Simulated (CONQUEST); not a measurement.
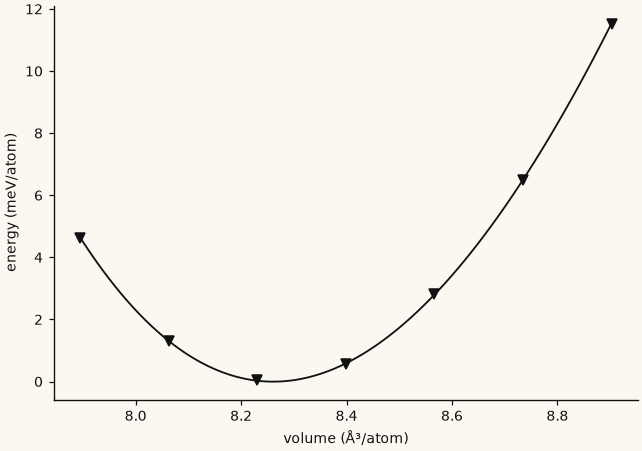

Plotted: energy against volume for Li₂O, space group Fm-3m (No. 225).

Cell as given: a = 3.291 Å, b = 3.291 Å, c = 4.654 Å, α = 90.00°, β = 90.00°, γ = 90.00°; 6 atoms.

How it was computed, with CONQUEST 1.3: DFT in numerical atomic orbitals with pseudopotentials, no spin polarisation; energies at scaled volumes of the given cell, shape and fractions fixed, counted from the fit's minimum, third-order Birch-Murnaghan fit. Level: PBEsol.

| setting | value |
| --- | --- |
| k mesh | 8×8×6 |
| occupations | Fermi–Dirac |
| smearing width | 0.05 eV |
| potentials | PseudoDojo NC PBEsol |
| program settings | basis DZP, grid points 36,36,60 |

Give the values behind the plot as a table.

| volume (Å³/atom) | energy (meV/atom) |
| --- | --- |
| 7.8949 | 4.63 |
| 8.0628 | 1.31 |
| 8.2308 | 0.04 |
| 8.3988 | 0.57 |
| 8.5668 | 2.81 |
| 8.7347 | 6.50 |
| 8.9027 | 11.53 |

Timing: the PBEsol equation of state behind this needed 16 min on one thread of Intel Xeon 6975P-C (Granite Rapids). The host was shared with other jobs.
